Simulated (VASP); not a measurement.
## MgTe: geometry relaxation

System: MgTe (Fm-3m, 2 atoms in the cell).
Method: Kohn-Sham DFT of a periodic cell, PBEsol, VASP PAW PBE potentials, recommended, no spin polarisation (VASP 6.6.1).

The structure derives from a Materials Project entry. It belongs to a series of runs on one base structure; here: Ba -> Mg on all its sites, cell and atoms relaxed.

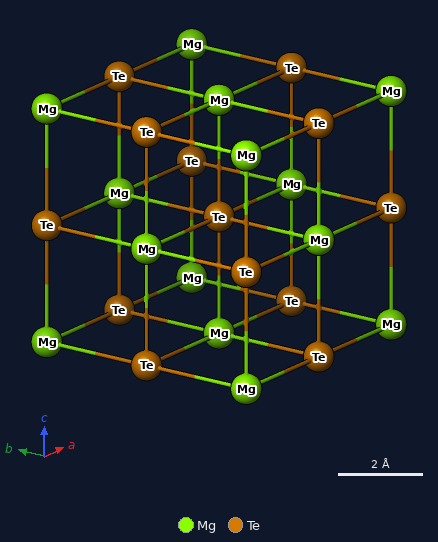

Figure 1. The structure as given in the input (ball-and-stick view of the cell 4 times as large as that of the calculation, set on its symmetry axes, seen at an oblique angle). Near neighbours in the crystal (not all of them lie inside the picture): Mg has 6 Te at 2.95 Å; Te has 6 Mg at 2.95 Å.

INCAR
```
PREC = Accurate
ENCUT = 600
EDIFF = 1E-6
ISMEAR = 0
SIGMA = 0.02
LREAL = False
LASPH = True
NELM = 100
ALGO = Normal
ISIF = 3
LWAVE = False
LCHARG = False
GGA = PS
IBRION = 2
NSW = 80
EDIFFG = -0.01
```

KPOINTS
```
regular mesh
0
Gamma
  10 10 10
```

POSCAR
```
MgTe
1.0
    0.0000000000      2.9502298952      2.9502298952
    2.9502298952      0.0000000000      2.9502298952
    2.9502298952      2.9502298952      0.0000000000
Mg Te
1 1
Direct
    0.0000000000      0.0000000000      0.0000000000
    0.5000000000      0.5000000000      0.5000000000
```

Run as:
```bash
cat potpaw_PBE.64/Mg/POTCAR potpaw_PBE.64/Te/POTCAR > POTCAR
mpirun -np 1 vasp_std > vasp.out
```

OSZICAR
```
N       E                     dE             d eps       ncg     rms          rms(c)
DAV:   1     0.224633175403E+02    0.22463E+02   -0.34228E+03   752   0.869E+02
DAV:   2    -0.618371564771E+01   -0.28647E+02   -0.27861E+02   952   0.892E+01
DAV:   3    -0.710631519191E+01   -0.92260E+00   -0.92260E+00  1024   0.221E+01
DAV:   4    -0.711154828005E+01   -0.52331E-02   -0.52331E-02  1104   0.190E+00
DAV:   5    -0.711156643895E+01   -0.18159E-04   -0.18159E-04  1080   0.904E-02    0.326E+00
DAV:   6    -0.694492700999E+01    0.16664E+00   -0.27891E-01   832   0.230E+00    0.218E+00
DAV:   7    -0.690372893958E+01    0.41198E-01   -0.19474E-01  1040   0.199E+00    0.868E-01
DAV:   8    -0.690197426319E+01    0.17547E-02   -0.65612E-03   848   0.511E-01    0.120E-01
DAV:   9    -0.690195605131E+01    0.18212E-04   -0.17235E-04  1168   0.102E-01    0.551E-02
DAV:  10    -0.690195285737E+01    0.31939E-05   -0.73494E-06   984   0.201E-02    0.107E-02
DAV:  11    -0.690195282948E+01    0.27887E-07   -0.97958E-07   968   0.620E-03
   1 F= -.69019528E+01 E0= -.69019528E+01  d E =-.690195E+01
       N       E                     dE             d eps       ncg     rms          rms(c)
DAV:   1    -0.690225096387E+01   -0.29811E-03   -0.47252E-03   936   0.337E-01    0.754E-02
DAV:   2    -0.690205515353E+01    0.19581E-03   -0.41312E-04   784   0.107E-01    0.333E-02
DAV:   3    -0.690200925212E+01    0.45901E-04   -0.20570E-04   816   0.655E-02    0.189E-02
DAV:   4    -0.690200837430E+01    0.87782E-06   -0.32445E-06   904   0.147E-02
   2 F= -.69020084E+01 E0= -.69020084E+01  d E =-.555448E-04
```

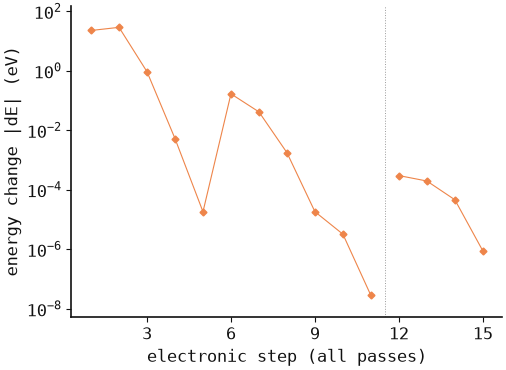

Figure 2. Convergence of the self-consistent field: energy change |dE| against the electronic step. Each stretch between dotted lines is the SCF of one geometry step of a relaxation. The 2 ionic steps take 4 to 11 electronic steps each. The density is held fixed in the first few steps, and dE rises again when its update begins.

Parts of OUTCAR
```
PREC = Accurate
   ENCUT = 600
   EDIFF = 1E-6
   ISMEAR = 0
   LREAL = False
   LASPH = True
   NELM = 100
   ISIF = 3
   GGA = PS
   IBRION = 2
   NSW = 80
   EDIFFG = -0.01

 ion  position               nearest neighbor table
   1  0.000  0.000  0.000-   2 2.95   2 2.95   2 2.95   2 2.95   2 2.95   2 2.95
   2  0.500  0.500  0.500-   1 2.95   1 2.95   1 2.95   1 2.95   1 2.95   1 2.95

  LATTYP: Found a face centered cubic cell.
 ALAT       =     5.9004597904

  Lattice vectors:

 A1 = (   0.0000000000,   2.9502298952,   2.9502298952)
 A2 = (   2.9502298952,   0.0000000000,   2.9502298952)
 A3 = (   2.9502298952,   2.9502298952,   0.0000000000)

Analysis of symmetry for initial positions (statically):
=====================================================================
 Subroutine PRICEL returns:
 Original cell was already a primitive cell.

 Routine SETGRP: Setting up the symmetry group for a
 face centered cubic supercell.

 Subroutine GETGRP returns: Found 48 space group operations
 (whereof 48 operations were pure point group operations)
 out of a pool of 48 trial point group operations.

The static configuration has the point symmetry O_h .

Analysis of symmetry for dynamics (positions and initial velocities):
=====================================================================
 Subroutine PRICEL returns:
 Original cell was already a primitive cell.

 Routine SETGRP: Setting up the symmetry group for a
 face centered cubic supercell.

 Subroutine GETGRP returns: Found 48 space group operations
 (whereof 48 operations were pure point group operations)
 out of a pool of 48 trial point group operations.

The dynamic configuration has the point symmetry O_h .

 Subroutine INISYM returns: Found 48 space group operations
 (whereof 48 operations are pure point group operations),
 and found     1 'primitive' translations

----------------------------------------------------------------------------------------

                                     Primitive cell

  volume of cell :      51.3568

  direct lattice vectors                    reciprocal lattice vectors
     0.000000000  2.950229895  2.950229895    -0.169478318  0.169478318  0.169478318
     2.950229895  0.000000000  2.950229895     0.169478318 -0.169478318  0.169478318
     2.950229895  2.950229895  0.000000000     0.169478318  0.169478318 -0.169478318

  length of vectors
     4.172255130  4.172255130  4.172255130     0.293545057  0.293545057  0.293545057

  position of ions in fractional coordinates (direct lattice)
     0.000000000  0.000000000  0.000000000
     0.500000000  0.500000000  0.500000000

  ion indices of the primitive-cell ions
   primitive index   ion index
                 1           1
                 2           2

----------------------------------------------------------------------------------------

 KPOINTS: regular mesh

Automatic generation of k-mesh.
 Grid dimensions read from file:
 generate k-points for:   10   10   10

 Generating k-lattice:

  Cartesian coordinates                     Fractional coordinates (reciprocal lattice)
    -0.016947832  0.016947832  0.016947832     0.100000000  0.000000000  0.000000000
     0.016947832 -0.016947832  0.016947832     0.000000000  0.100000000  0.000000000
     0.016947832  0.016947832 -0.016947832     0.000000000  0.000000000  0.100000000

  Length of vectors
     0.029354506  0.029354506  0.029354506

  Shift w.r.t. Gamma in fractional coordinates (k-lattice)
     0.000000000  0.000000000  0.000000000

 Subroutine IBZKPT returns following result:
 ===========================================

 Found     47 irreducible k-points:

 Following reciprocal coordinates:
            Coordinates               Weight
  0.000000  0.000000  0.000000      1.000000
  0.100000  0.000000  0.000000      8.000000
  0.200000  0.000000  0.000000      8.000000
  0.300000  0.000000  0.000000      8.000000
  0.400000  0.000000  0.000000      8.000000
  0.500000  0.000000  0.000000      4.000000
  0.100000  0.100000  0.000000      6.000000
  0.200000  0.100000  0.000000     24.000000
  0.300000  0.100000  0.000000     24.000000
  0.400000  0.100000  0.000000     24.000000
  0.500000  0.100000  0.000000     24.000000
 -0.400000  0.100000  0.000000     24.000000
 -0.300000  0.100000  0.000000     24.000000
 -0.200000  0.100000  0.000000     24.000000
 -0.100000  0.100000  0.000000     12.000000
  0.200000  0.200000  0.000000      6.000000
  0.300000  0.200000  0.000000     24.000000
  0.400000  0.200000  0.000000     24.000000
  0.500000  0.200000  0.000000     24.000000
 -0.400000  0.200000  0.000000     24.000000
 -0.300000  0.200000  0.000000     24.000000
 -0.200000  0.200000  0.000000     12.000000
  0.300000  0.300000  0.000000      6.000000
  0.400000  0.300000  0.000000     24.000000
 [... further k-points ...]
   k-points           NKPTS =     47   k-points in BZ     NKDIM =     47   number of bands    NBANDS=      8
   number of dos      NEDOS =    301   number of ions     NIONS =      2
   total plane-waves  NPLWV =  46656
   dimension x,y,z NGX =    36 NGY =   36 NGZ =   36
   dimension x,y,z NGXF=    72 NGYF=   72 NGZF=   72
   ions per type =               1   1
   NGX,Y,Z   is equivalent  to a cutoff of  14.34, 14.34, 14.34 a.u.
   NGXF,Y,Z  is equivalent  to a cutoff of  28.69, 28.69, 28.69 a.u.
 SYSTEM =  unknown system
   PREC   = accura    normal or accurate (medium, high low for compatibility)
   ISTART =      0    job   : 0-new  1-cont  2-samecut
   ICHARG =      2    charge: 1-file 2-atom 10-const
   ISPIN  =      1    spin polarized calculation?
   LNONCOLLINEAR =      F non collinear calculations
   LSORBIT =      F    spin-orbit coupling
   LASPH  =      T    aspherical Exc in radial PAW
   ENCUT  =  600.0 eV  44.10 Ry    6.64 a.u.   8.33  8.33  8.33*2*pi/ulx,y,z
   NELM   =    100;   NELMIN=  2; NELMDL= -5     # of ELM steps
   EDIFF  = 0.1E-05   stopping-criterion for ELM
   LREAL  =      F    real-space projection
   EDIFFG = -.1E-01   stopping-criterion for IOM
   NSW    =     80    number of steps for IOM
   IBRION =      2    ionic relax: 0-MD 1-quasi-New 2-CG
   NFREE  =      1    steps in history (QN), initial steepest desc. (CG)
   ISIF   =      3    stress and relaxation
   ISYM   =      2    0-nonsym 1-usesym 2-fastsym
   POTIM  = 0.5000    time-step for ionic-motion
   TEBEG  =    0.0;   TEEND  =   0.0 temperature during run
   PSTRESS=    0.0 pullay stress
   NELECT =       8.0000    total number of electrons
   NUPDOWN=      -1.0000    fix difference up-down
   EMIN   =  10.00;   EMAX   =-10.00  energy-range for DOS
   EFERMI =   0.00;   METHOD = LEGACY
   ISMEAR =     0;   SIGMA  =   0.02  broadening in eV -4-tet -1-fermi 0-gaus
   EFERMI_NEDOS =   21; number of points for ismear=-14 and -15
   IALGO  =     38    algorithm
   IMIX   =      4    mixing-type and parameters
     AMIX     =   0.40;   BMIX     =  1.00
     AMIX_MAG =   1.60;   BMIX_MAG =  1.00
  volume/ion in A,a.u.               =      25.68       173.29
  Fermi-wavevector in a.u.,A,eV,Ry     =   0.880857  1.664579 10.556895  0.775910
  Thomas-Fermi vector in A             =   2.001275
   LORBIT       =      0    0 simple, 1 ext, 2 COOP (PROOUT), +10 PAW based schemes
   GGA     = PS    functional components
   LHFCALC =     F    Hartree Fock is set to
   AEXX    =    0.0000 exact exchange contribution
   IVDW    =     0    specifies the selected vdW correction
   LEPSILON=     F    determine dielectric tensor
   LRPA    =     F    only Hartree local field effects (RPA)
 conjugate gradient relaxation of ions
 non-spin polarized calculation
 Gauss-broadening in eV      SIGMA  =   0.02
  energy-cutoff  :      600.00
  volume of cell :       51.36
 maximum number of plane-waves:      1736
 NGX is ok and might be reduce to    36
   NGX = 17   NGY = 17   NGZ = 17

--------------------------------------- Ionic step        1  -------------------------------------------

 number of electron       8.0000000 magnetization

 Free energy of the ion-electron system (eV)
  ---------------------------------------------------
  ext. energy  EPLUGINS =         0.00000000
  ---------------------------------------------------
  free energy    TOTEN  =        -6.90195283 eV

  energy without entropy =       -6.90195283  energy(sigma->0) =       -6.90195283

------------------------ aborting loop because EDIFF is reached ----------------------------------------

  FORCE on cell =-STRESS in cart. coord.  units (eV):
  Direction    XX          YY          ZZ          XY          YZ          ZX
  --------------------------------------------------------------------------------------
  -------------------------------------------------------------------------------------
  Total        0.0459727      0.0459727      0.0459727      0.0000000      0.0000000     -0.0000000
  in kB        1.4342105      1.4342105      1.4342105      0.0000000      0.0000000     -0.0000000
  external PRESSURE =       1.4342105 kB  Pullay stress =       0.0000000 kB

 VOLUME and BASIS-vectors are now :
 -----------------------------------------------------------------------------
  energy-cutoff  :      600.00
  volume of cell :       51.36
      direct lattice vectors                 reciprocal lattice vectors
     0.000000000  2.950229895  2.950229895    -0.169478318  0.169478318  0.169478318
     2.950229895  0.000000000  2.950229895     0.169478318 -0.169478318  0.169478318
     2.950229895  2.950229895  0.000000000     0.169478318  0.169478318 -0.169478318

 POSITION                                       TOTAL-FORCE (eV/Angst)
 -----------------------------------------------------------------------------------
      0.00000      0.00000      0.00000         0.000000      0.000000      0.000000
      2.95023      2.95023      2.95023        -0.000000     -0.000000     -0.000000
 -----------------------------------------------------------------------------------
    total drift:                                0.000000      0.000000      0.000000

  FREE ENERGIE OF THE ION-ELECTRON SYSTEM (eV)
  ---------------------------------------------------
  free  energy   TOTEN  =        -6.9019528295 eV

  energy  without entropy=       -6.9019528295  energy(sigma->0) =       -6.90195283

--------------------------------------- Ionic step        2  -------------------------------------------

 number of electron       8.0000000 magnetization

 Free energy of the ion-electron system (eV)
  ---------------------------------------------------
  ext. energy  EPLUGINS =         0.00000000
  ---------------------------------------------------
  free energy    TOTEN  =        -6.90200837 eV

  energy without entropy =       -6.90200837  energy(sigma->0) =       -6.90200837

 E-fermi :   4.7630     XC(G=0):  -9.2763     alpha+bet :-10.2749

 val. band max:        4.6643471215   @ k =   0.0000   0.0000   0.0000
 cond. band min:       5.0986706763   @ k =   0.5000   0.5000   0.0000
 fundamental gap:      0.4343235547
 Fermi energy:         4.7630499913

 k-point     1 :       0.0000    0.0000    0.0000
  band No.  band energies     occupation
      1      -6.9025      2.00000
      2       4.6643      2.00000
      3       4.6643      2.00000
      4       4.6643      2.00000
      5       6.9087      0.00000
      6      10.5988      0.00000
      7      10.5988      0.00000
      8      10.5988      0.00000

 k-point     2 :       0.1000    0.0000    0.0000
  band No.  band energies     occupation
      1      -6.8163      2.00000
      2       3.7735      2.00000
      3       4.6007      2.00000
      4       4.6007      2.00000
      5       7.5859      0.00000
      6      10.4309      0.00000
      7      10.7566      0.00000
      8      10.7566      0.00000

 k-point     3 :       0.2000    0.0000    0.0000
  band No.  band energies     occupation
      1      -6.5716      2.00000
      2       2.3278      2.00000
      3       4.4491      2.00000
      4       4.4491      2.00000
      5       8.0933      0.00000
      6      10.3886      0.00000
      7      10.3886      0.00000
      8      10.8339      0.00000

 k-point     4 :       0.3000    0.0000    0.0000
  band No.  band energies     occupation
      1      -6.2186      2.00000
      2       1.0025      2.00000
      3       4.2853      2.00000
      4       4.2853      2.00000
      5       7.9919      0.00000
      6       9.6895      0.00000
      7       9.6895      0.00000
      8      11.2638      0.00000

 k-point     5 :       0.4000    0.0000    0.0000
  band No.  band energies     occupation
      1      -5.8712      2.00000
      2       0.0420      2.00000
      3       4.1677      2.00000
      4       4.1677      2.00000
      5       7.8286      0.00000
      6       9.2362      0.00000
      7       9.2362      0.00000
      8      10.9345      0.00000

 [... the levels of 18 k-points are left out ...]

 k-point    24 :       0.4000    0.3000    0.0000
  band No.  band energies     occupation
      1      -5.7363      2.00000
      2       0.9883      2.00000
      3       2.8183      2.00000
      4       3.1246      2.00000
      5       6.2284      0.00000
      6       8.3297      0.00000
      7      12.5072      0.00000
      8      12.7069      0.00000

 [... further k-points ...]

------------------------ aborting loop because EDIFF is reached ----------------------------------------

  FORCE on cell =-STRESS in cart. coord.  units (eV):
  Direction    XX          YY          ZZ          XY          YZ          ZX
  --------------------------------------------------------------------------------------
  -------------------------------------------------------------------------------------
  Total       -0.0079040     -0.0079040     -0.0079040      0.0000000      0.0000000     -0.0000000
  in kB       -0.2457613     -0.2457613     -0.2457613      0.0000000      0.0000000     -0.0000000
  external PRESSURE =      -0.2457613 kB  Pullay stress =       0.0000000 kB

 VOLUME and BASIS-vectors are now :
 -----------------------------------------------------------------------------
  energy-cutoff  :      600.00
  volume of cell :       51.53
      direct lattice vectors                 reciprocal lattice vectors
     0.000000000  2.953501471  2.953501471    -0.169290588  0.169290588  0.169290588
     2.953501471  0.000000000  2.953501471     0.169290588 -0.169290588  0.169290588
     2.953501471  2.953501471 -0.000000000     0.169290588  0.169290588 -0.169290588

 POSITION                                       TOTAL-FORCE (eV/Angst)
 -----------------------------------------------------------------------------------
      2.95350      2.95350     -0.00000        -0.000000      0.000000      0.000000
      2.95350      2.95350      2.95350         0.000000     -0.000000     -0.000000
 -----------------------------------------------------------------------------------
    total drift:                                0.000000      0.000000      0.000000

  FREE ENERGIE OF THE ION-ELECTRON SYSTEM (eV)
  ---------------------------------------------------
  free  energy   TOTEN  =        -6.9020083743 eV

  energy  without entropy=       -6.9020083743  energy(sigma->0) =       -6.90200837

 reached required accuracy - stopping structural energy minimisation
```

CONTCAR
```
MgTe
   1.00000000000000
     0.0000000000000000    2.9535014707809939    2.9535014707809939
     2.9535014707809939    0.0000000000000000    2.9535014707809939
     2.9535014707809939    2.9535014707809939   -0.0000000000000000
  Mg              Te
     1     1
Direct
     0.0000000000000000    0.0000000000000000    1.0000000000000000
     0.5000000000000000    0.5000000000000000    0.5000000000000000

  0.00000000E+00  0.00000000E+00  0.00000000E+00
  0.00000000E+00  0.00000000E+00  0.00000000E+00
```

Trajectory as extended XYZ (Å, eV, eV/Å), 2 frames, from step=0 to step=1
```
2
Lattice="0.0000 2.9502 2.9502 2.9502 0.0000 2.9502 2.9502 2.9502 0.0000" Properties=species:S:1:pos:R:3:forces:R:3 step=0 energy=-6.90195
Mg    0.0000    0.0000    0.0000    0.0000   0.0000   0.0000
Te    2.9502    2.9502    2.9502    0.0000   0.0000   0.0000
2
Lattice="0.0000 2.9535 2.9535 2.9535 0.0000 2.9535 2.9535 2.9535 -0.0000" Properties=species:S:1:pos:R:3:forces:R:3 step=1 energy=-6.90201
Mg    2.9535    2.9535    0.0000    0.0000   0.0000   0.0000
Te    2.9535    2.9535    2.9535    0.0000   0.0000   0.0000
```

Summary

```tsv
quantity	value
outcome	converged
space group (tolerance 0.01 Å)	Fm-3m (225)
electrons treated	8
free energy	−6.9020 eV
Fermi energy	4.763 eV
gap on the k-point mesh	0.43 eV
pressure	−0.02 GPa
final volume	51.53 Å³
largest force (length of the vector) at the end	under 0.001 eV/Å
final cell	a = 4.177 Å, b = 4.177 Å, c = 4.177 Å, α = 60.00°, β = 60.00°, γ = 60.00°
hardware	1 thread of Intel Xeon (Granite Rapids), 64 GiB of memory available, shared host
wall time	13 s
peak memory	0.22 GiB
```
